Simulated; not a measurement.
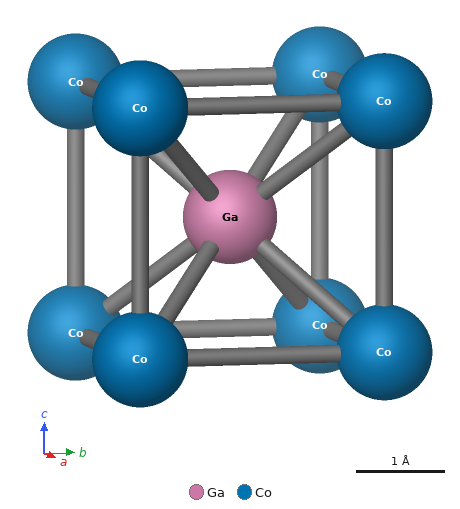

The starting point is a crystal of GaCo (set up in Pm-3m) in its unrelaxed database cell. A ball-and-stick model of the cell of the calculation, seen slightly off an axis.

These are results of an electronic-structure code, DFT PBE, scalar-relativistic, plane waves, PAW, not measurements. (plane-wave cutoff 420 eV; occupations gaussian; smearing width 0.1 eV; collinear spin) The k-mesh is chosen for each cell (14×14×14, 12×14×14).

The variant: The cell is strained by +0.9 % along a and −5.1 % across it (volume −9.0 %), the atoms keeping their fractional coordinates. No relaxation follows.

Predict the response.

Among the bonded contacts that change: Ga–Ga 2.878 → 2.732 to 2.905 Å, Co–Co 2.878 → 2.732 to 2.905 Å, Co–Ga 2.492 → 2.417 Å. The space group (tolerance 0.01 Å) goes from Pm-3m (No. 221) to P4/mmm (No. 123). It costs 73.7 meV per atom. (The two runs use different k-meshes.) The pressure goes from 0.7 to 22.1 GPa. The principal stresses (compression positive) are 20.3 GPa along a and 23.1 GPa across it. All forces vanish by symmetry. Both are metals.

Drawn alike, the variant:

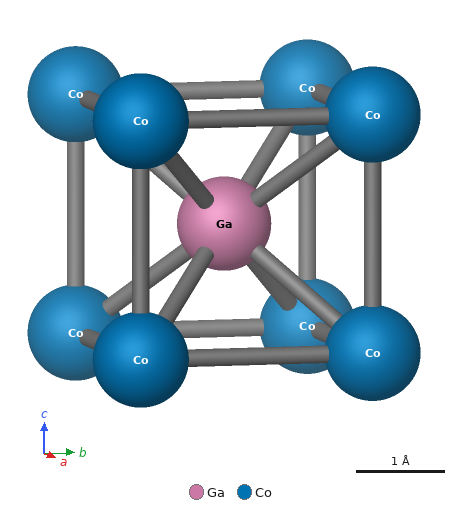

Cost: of two timed runs behind this (PBE single point; inputs of 2 atoms), the shorter took 12 s of wall time and the longer 61 s, on one thread of Arm Neoverse V1. Launch command: `dft run input.yaml --threads 1 --pin off --max-ram 2560MiB --backend cpu --events-out ev --progress --plain --runs-dir out`. The hosts were shared, so the times are rough. The program was a development build.
